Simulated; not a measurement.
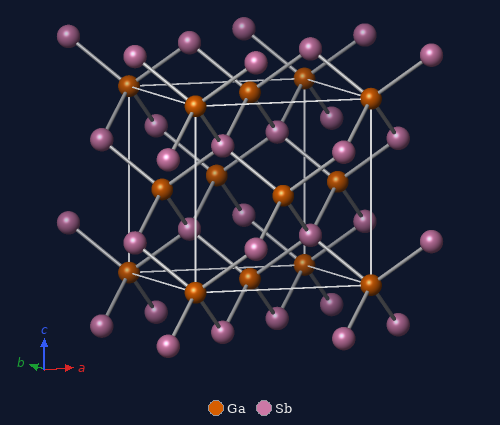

System GaSb (space group F-43m, No. 216); source of the atomic positions: the geometry relaxed with DFT PBEsol, scalar-relativistic, plane waves, PAW.

Bonds are taken as Ga–Sb below 3 Å. Atoms with one bond or none are removed and atoms with two bonds are replaced by edges, until no such atom is left.

What kind of net remains, and which atoms are its nodes?

Answer. A uninodal 4-connected, three-periodic net: Ga and Sb are 4-connected nodes.

Which named net is it?

Answer. It is the dia net, known from diamond, zinc blende and cristobalite.

Is the net interpenetrated?

Answer. It is a single net, without interpenetration.

Give the point symbol of each node (shortest cycle at each angle).

Answer. Ga and Sb: 6⁶.

How many nodes does the smallest cycle have?

Answer. Six.

The simplified net, drawn on the atoms' positions. Nodes are coloured by element. Short stubs are edges that leave the cut-out.

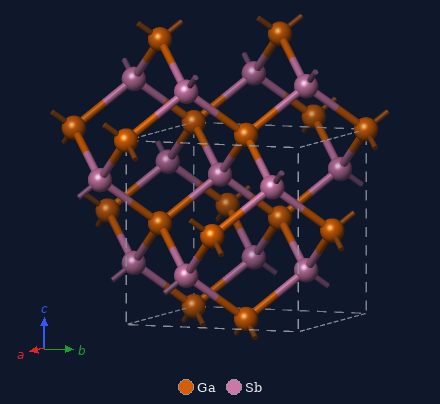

A run of the PBEsol cell relaxation behind this (2 atoms in its input) took 30 s of wall time on one thread of Arm Neoverse V2, with a peak memory of 0.39 GiB. Command: `dft run input.yaml --threads 1 --pin off --max-ram 4096MiB --backend cpu --events-out ev --progress --plain --runs-dir out`. The host was shared, and the program was a development build.
